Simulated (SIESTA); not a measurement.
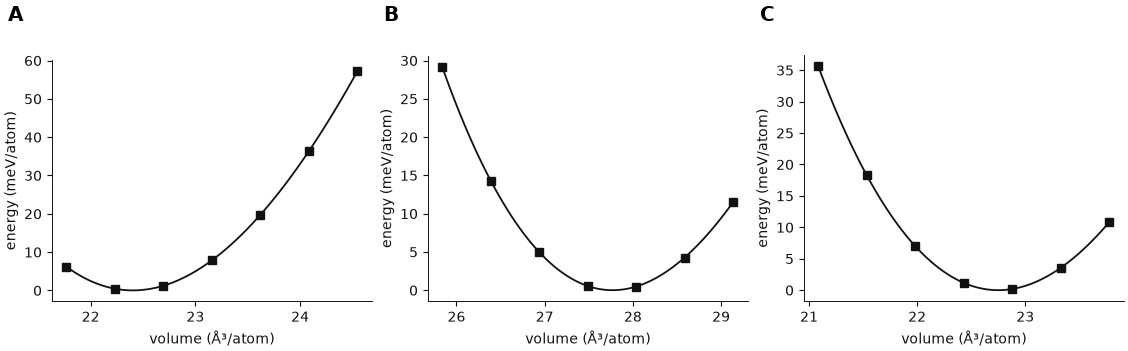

Each panel shows the energy against volume for one of these solids: HfS₂, P-3m1 (No. 164); InAs, F-43m (No. 216); SnS₂, P-3m1 (No. 164).

Method: DFT in numerical atomic orbitals with pseudopotentials, no spin polarisation; energies at scaled volumes of the given cell, shape and fractions fixed, counted from the fit's minimum, third-order Birch-Murnaghan fit (SIESTA 5.4.2). Level: PBEsol with D3(BJ).

Question: Which panel belongs to which solid?

Answer: A is HfS₂ (energy from 0.44 meV/atom to 57.19 meV/atom, V0 22.4 Å³/atom, B0 105 GPa); B is InAs (energy from 0.47 meV/atom to 29.15 meV/atom, V0 27.77 Å³/atom, B0 60.3 GPa); C is SnS₂ (energy from 0.19 meV/atom to 35.60 meV/atom, V0 22.75 Å³/atom, B0 81.3 GPa).

For HfS₂, limits of the calculation: short basis over semicore shells; the atomic fractions, and in a volume scan the shape, are frozen while scaling, which makes layered, chain and framework solids too stiff.

For SnS₂, limits of the calculation: mulliken charges of long orbitals; the atomic fractions, and in a volume scan the shape, are frozen while scaling, which makes layered, chain and framework solids too stiff.

Cost: 3 timed runs behind this (PBEsol+D3(BJ) equation of state; inputs of 2 to 3 atoms) needed 4.2 to 5.3 min of wall time each, on one thread of Arm Neoverse V1. The hosts were shared, so the times are rough.
